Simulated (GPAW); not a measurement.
DyAs (space group Fm-3m, No. 225). Coordinates: an entry of the Crystallography Open Database, as set up for an electronic-structure calculation.

```cif
data_structure
_symmetry_space_group_name_H-M 'P 1'
_symmetry_Int_Tables_number 1
_cell_length_a 5.7800
_cell_length_b 5.7800
_cell_length_c 5.7800
_cell_angle_alpha 90.000
_cell_angle_beta 90.000
_cell_angle_gamma 90.000
_cell_volume 193.10
loop_
_atom_site_label
_atom_site_type_symbol
_atom_site_fract_x
_atom_site_fract_y
_atom_site_fract_z
_atom_site_occupancy
Dy1 Dy 0.00000 0.00000 0.00000 1
As1 As 0.50000 0.00000 0.00000 1
Dy2 Dy 0.00000 0.50000 0.50000 1
As2 As 0.50000 0.50000 0.50000 1
Dy3 Dy 0.50000 0.00000 0.50000 1
As3 As 0.00000 0.00000 0.50000 1
Dy4 Dy 0.50000 0.50000 0.00000 1
As4 As 0.00000 0.50000 0.00000 1
```

Describe the stacking along [111], with columns A (0, 0), B (1/3, 2/3), C (2/3, 1/3) of the hexagonal mesh spanned by (a − b)/2 and (b − c)/2.

Dy(A) – As(C) – Dy(B) – As(A) – Dy(C) – As(B) (six layers in 10.01 Å).

As layers alone: CAB, the cubic close-packed type.

Dy: three octahedral sites (per hexagonal cell).

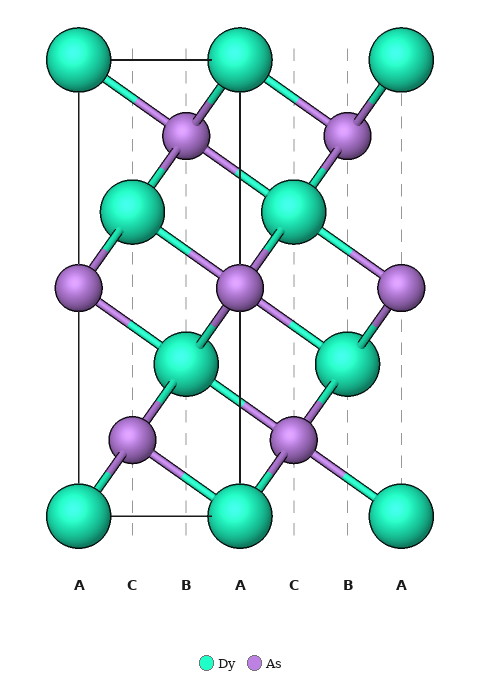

Projection along an edge of the hexagonal mesh, stacking direction [111] upwards. The dashed lines mark the three columns A (0, 0), B (1/3, 2/3) and C (2/3, 1/3). The box is the hexagonal cell of the face-centred cubic lattice. The sequence starts with the first layer at or above the cell's origin.

Time and hardware: the PBE single point behind this (2 atoms in its input) took 4.1 min of wall time on one thread of Arm Neoverse N1. The host was shared with other jobs, which can slow a run.
